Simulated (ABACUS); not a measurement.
Ti: single-point calculation (part 2 of 2)

Ti (Fm-3m, 1 atom in the cell); Kohn-Sham DFT of a periodic cell, PBE, PseudoDojo NC SR 0.4.1 PBE standard, no spin polarisation (ABACUS 3.10.1); cutoff 1360.57 eV, 11×11×11 k-mesh, fermi-dirac of 0.05 eV. The structure derives from an entry of the Crystallography Open Database.

Geometry of the input (Å; fractional positions):
```
0.0000  2.0300  2.0300
2.0300  0.0000  2.0300
2.0300  2.0300  0.0000
Ti 0.0000  0.0000  0.0000
```

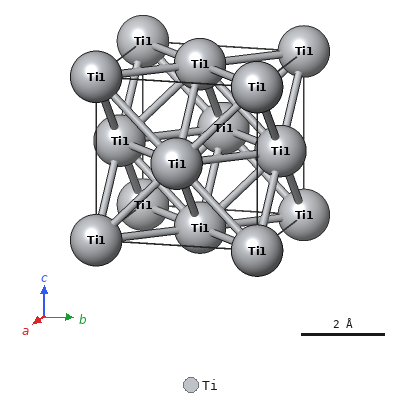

**Figure 1.** The structure (ball-and-stick view of the cell 4 times as large as that of the calculation, set on its symmetry axes, seen slightly off an axis; atoms are numbered from 1 in the order of the input).

### What the program printed, continued
```
 SETUP EXTENDED REAL SPACE GRID FOR GRID INTEGRATION
                          real space grid = [ 36, 36, 36 ]
                 big cell numbers in grid = [ 12, 12, 12 ]
             meshcell numbers in big cell = [ 3, 3, 3 ]
                        extended fft grid = [ 19, 19, 19 ]
                dimension of extened grid = [ 51, 51, 51 ]
                            UnitCellTotal = 125
              Atom number in sub-FFT-grid = 1
    Local orbitals number in sub-FFT-grid = 26
                                ParaV.nnr = 15717
                                 init_chg = atomic

 LCAO ALGORITHM --------------- ION=   1  ELEC=   1--------------------------------

 Density error is 0.0470826970764
----------------------------------------------------------
     Energy           Rydberg                 eV
----------------------------------------------------------
 E_KohnSham     -118.6931512247      -1614.9031702313
 E_Harris       -120.1043608232      -1634.1036618438
 E_Fermi        1.0548381106         14.3518087717
----------------------------------------------------------

 LCAO ALGORITHM --------------- ION=   1  ELEC=   2--------------------------------

 Density error is 0.0170075215771
----------------------------------------------------------
     Energy           Rydberg                 eV
----------------------------------------------------------
 E_KohnSham     -118.7022843741      -1615.0274331046
 E_Harris       -118.1441907436      -1607.4341797119
 E_Fermi        1.0093749288         13.7332504501
----------------------------------------------------------

 LCAO ALGORITHM --------------- ION=   1  ELEC=   3--------------------------------

 Density error is 0.00388598991362
----------------------------------------------------------
     Energy           Rydberg                 eV
----------------------------------------------------------
 E_KohnSham     -118.7034365918      -1615.0431098296
 E_Harris       -118.7275686714      -1615.3714436168
 E_Fermi        1.0234338856         13.9245323705
----------------------------------------------------------

 LCAO ALGORITHM --------------- ION=   1  ELEC=   4--------------------------------

 Density error is 7.68748477551e-05
----------------------------------------------------------
     Energy           Rydberg                 eV
----------------------------------------------------------
 E_KohnSham     -118.7034380725      -1615.0431299764
 E_Harris       -118.7027147991      -1615.0332893362
 E_Fermi        1.0227561309         13.9153110451
----------------------------------------------------------

 LCAO ALGORITHM --------------- ION=   1  ELEC=   5--------------------------------

 Density error is 2.42260046882e-05
----------------------------------------------------------
     Energy           Rydberg                 eV
----------------------------------------------------------
 E_KohnSham     -118.7034380754      -1615.0431300149
 E_Harris       -118.7034739785      -1615.0436185026
 E_Fermi        1.0227774691         13.9156013656
----------------------------------------------------------

 LCAO ALGORITHM --------------- ION=   1  ELEC=   6--------------------------------

 Density error is 4.34554701387e-07
----------------------------------------------------------
     Energy           Rydberg                 eV
----------------------------------------------------------
 E_KohnSham     -118.7034380754      -1615.0431300149
 E_Harris       -118.7034372988      -1615.0431194489
 E_Fermi        1.0227772794         13.9155987846
----------------------------------------------------------

 LCAO ALGORITHM --------------- ION=   1  ELEC=   7--------------------------------

 Density error is 2.75765772033e-08
----------------------------------------------------------
     Energy           Rydberg                 eV
----------------------------------------------------------
 E_KohnSham     -118.7034380754      -1615.0431300149
 E_KS(sigma->0) -118.7030286376      -1615.0375593285
 E_Harris       -118.7034389643      -1615.0431421103
 E_band         -10.9464961860       -148.9347212650
 E_one_elec     -38.9137767751       -529.4490948420
 E_Hartree      23.7485511780        323.1156152648
 E_xc           -17.4848193245       -237.8931713134
 E_Ewald        -86.0525742782       -1170.8053377515
 E_entropy(-TS) -0.0008188755        -0.0111413728
 E_descf        0.0000000000         0.0000000000
 E_exx          0.0000000000         0.0000000000
 E_Fermi        1.0227773266         13.9155994274
----------------------------------------------------------

 charge density convergence is achieved
 final etot is -1615.04313 eV
 EFERMI = 13.915599427 eV
The vacuum level is 13.481614328 eV

 STATE ENERGY(eV) AND OCCUPATIONS    NSPIN == 1
 1/56 kpoint (Cartesian) = 0.0000 0.0000 0.0000 (480 pws)
       1       -42.6870     0.00150263
       2       -18.5208     0.00150263
       3       -18.5208     0.00150263
       4       -18.5208     0.00150263
       5        7.76335     0.00150263
       6        14.8356    1.53414e-11
       7        14.8356    1.53414e-11
       8        14.8356    1.53414e-11
       9        16.5537    1.83059e-26
      10        16.5537    1.83059e-26

 2/56 kpoint (Cartesian) = 0.022391 0.022391 0.022391 (475 pws)
       1       -42.6758      0.0120210
       2       -18.5833      0.0120210
       3       -18.5285      0.0120210
       4       -18.5285      0.0120210
       5        8.03726      0.0120210
       6        14.6652    3.70447e-09
       7        14.9321    1.78041e-11
       8        14.9321    1.78041e-11
       9        16.4934    4.89300e-25
      10        16.4934    4.89300e-25

 3/56 kpoint (Cartesian) = 0.044783 0.044783 0.044783 (478 pws)
       1       -42.6454      0.0120210
       2       -18.7490      0.0120210
       3       -18.5492      0.0120210
       4       -18.5492      0.0120210
       5        8.80504      0.0120210
       6        14.2713    9.76593e-06
       7        15.1059    5.51100e-13
       8        15.1059    5.51100e-13
       9        16.4496    1.17450e-24
      10        16.4496    1.17450e-24

 4/56 kpoint (Cartesian) = 0.067174 0.067174 0.067174 (473 pws)
       1       -42.6054      0.0120210
       2       -18.9615      0.0120210
       3       -18.5762      0.0120210
       4       -18.5762      0.0120210
       5        9.86837      0.0120210
       6        13.9382     0.00467423
       7        15.0724    1.07729e-12
       8        15.0724    1.07729e-12
       9        16.7307    4.25301e-27
      10        16.7307    4.25301e-27

 5/56 kpoint (Cartesian) = 0.089566 0.089566 0.089566 (475 pws)
       1       -42.5683      0.0120210
       2       -19.1527      0.0120210
       3       -18.6008      0.0120210
       4       -18.6008      0.0120210
       5        10.8049      0.0120210
       6        14.0275     0.00115873
       7        14.8721    5.91549e-11
       8        14.8721    5.91549e-11
       9        17.2464    1.40876e-31
      10        17.2464    1.40876e-31

 6/56 kpoint (Cartesian) = 0.11196 0.11196 0.11196 (473 pws)
       1       -42.5461      0.0120210
       2       -19.2647      0.0120210
       3       -18.6154      0.0120210
       4       -18.6154      0.0120210
       5        11.2123      0.0120210
       6        14.5236    6.28955e-08
       7        14.7272    1.07285e-09
       8        14.7272    1.07285e-09
       9        17.6295    6.63249e-35
      10        17.6295    6.63249e-35

[... levels at 50 further k points ...]

 correction force for each atom along direction 1 is 3.92601e-14
 correction force for each atom along direction 2 is -2.55745e-14
 correction force for each atom along direction 3 is 4.88537e-14
------------------------------------------------------------------------------------------
 TOTAL-FORCE (eV/Angstrom)
------------------------------------------------------------------------------------------
                       Ti1         0.0000000000         0.0000000000         0.0000000000
------------------------------------------------------------------------------------------

----------------------------------------------------------------
 TOTAL-STRESS (KBAR)
----------------------------------------------------------------
        48.6922706214         0.0000000000        -0.0000000000
        -0.0000000000        48.6922706214        -0.0000000000
        -0.0000000000         0.0000000000        48.6922706214
----------------------------------------------------------------
 TOTAL-PRESSURE: 48.692271 KBAR

 --------------------------------------------
 !FINAL_ETOT_IS -1615.0431300149211893 eV
 --------------------------------------------
```

### Standard output
```
ABACUS v3.10.1

               Atomic-orbital Based Ab-initio Computation at UStc

%%%%%%%%%%%%%%%%%%%%%%%%%%%%%%%%%%%%%%%%%%%%%%%%%%%%%%%%%%%%%%%%%%%%%%%%%%%%%%%%%%%%%%%%%%%%%%%%%%%%%%%%%
 Warning: the number of valence electrons in pseudopotential > 4 for Ti: [Ar] 3d2 4s2
 Pseudopotentials with additional electrons can yield (more) accurate outcomes, but may be less efficient.
 If you're confident that your chosen pseudopotential is appropriate, you can safely ignore this warning.
%%%%%%%%%%%%%%%%%%%%%%%%%%%%%%%%%%%%%%%%%%%%%%%%%%%%%%%%%%%%%%%%%%%%%%%%%%%%%%%%%%%%%%%%%%%%%%%%%%%%%%%%%

 UNIFORM GRID DIM        : 36 * 36 * 36
 UNIFORM GRID DIM(BIG)   : 12 * 12 * 12
 ---------------------------------------------------------
 Self-consistent calculations for electrons
 ---------------------------------------------------------
 SPIN    KPOINTS         PROCESSORS  THREADS     NBASE
 1       56              4           4           26
 ---------------------------------------------------------
 Use Systematically Improvable Atomic bases
 ---------------------------------------------------------
 ELEMENT ORBITALS        NBASE       NATOM       XC
 Ti      3s2p2d1f-7au    26          1
 ---------------------------------------------------------
 Initial plane wave basis and FFT box
 ---------------------------------------------------------
 -------------------------------------------
 SELF-CONSISTENT :
 -------------------------------------------
 START CHARGE      : atomic
 ITER       ETOT/eV          EDIFF/eV         DRHO
 GE1     -1.61490317e+03   0.00000000e+00   4.7083e-02
 GE2     -1.61502743e+03  -1.24262873e-01   1.7008e-02
 GE3     -1.61504311e+03  -1.56767250e-02   3.8860e-03
 GE4     -1.61504313e+03  -2.01468183e-05   7.6875e-05
 GE5     -1.61504313e+03  -3.84860383e-08   2.4226e-05
 GE6     -1.61504313e+03  -4.25366915e-12   4.3455e-07
 GE7     -1.61504313e+03   5.99380652e-12   2.7577e-08
----------------------------------------------------------------
 TOTAL-STRESS (KBAR)
----------------------------------------------------------------
        48.6922706214         0.0000000000        -0.0000000000
        -0.0000000000        48.6922706214        -0.0000000000
        -0.0000000000         0.0000000000        48.6922706214
----------------------------------------------------------------
 TOTAL-PRESSURE: 48.692271 KBAR
```

Hardware used: 4 MPI ranks of AMD EPYC 9B45 (Zen 5). The host was shared with other jobs.
